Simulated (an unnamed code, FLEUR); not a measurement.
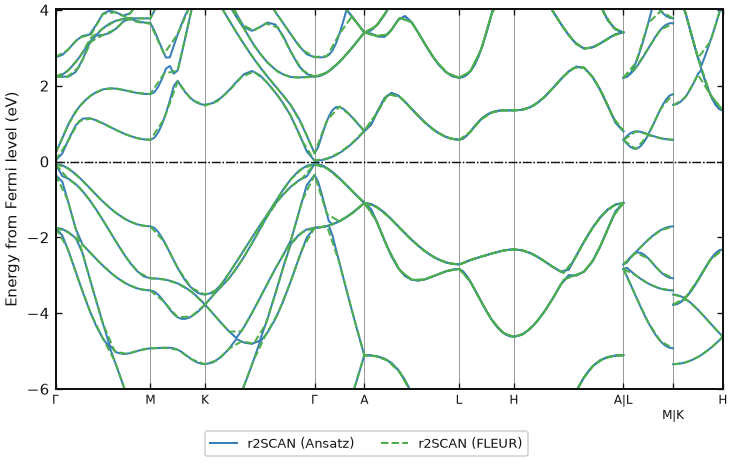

Band structures of hexagonal-diamond (lonsdaleite-type) Ge, space group P6_3/mmc, 4 atoms in the cell (a = 3.998 Å, c = 6.599 Å (hexagonal axes)), by two programs with one functional on the same cell. Each is counted from its own Fermi level.

Q: How do the runs compare?

A: r2SCAN (unnamed code) gives a gap of 0.09 eV along the path and r2SCAN (FLEUR) gives a gap of 0.10 eV along the path.

Settings. r2SCAN (unnamed code): unnamed-code PAW, no spin polarisation, no spin-orbit coupling, 8×8×4 k mesh, 500 eV cutoff, Fermi-Dirac smearing of 0.05 eV (unnamed code). r2SCAN (FLEUR): all-electron, no spin polarisation, no spin-orbit coupling, 8×8×4 k mesh, Fermi-Dirac smearing of 0.05 eV (FLEUR MaX-R8.1 (later development tree)).

Bands are joined in order of energy. Spin-orbit coupling is left out, which matters for Ge. LDA, GGA and most meta-GGA functionals understate gaps. This isn't the form of Ge at room conditions, which is diamond. r2SCAN (unnamed code): the PAW data sets were made with another functional. r2SCAN (FLEUR): the meta-GGA is that of a development version, with a GGA for the radial functions and cores and without core tails.

Wall-clock times with 4 atoms in the input: r2SCAN band structure in the unnamed code, 16 s on 2 threads of Intel Xeon at 2.7 GHz. The hosts were shared with other jobs. The unnamed code was a development build.
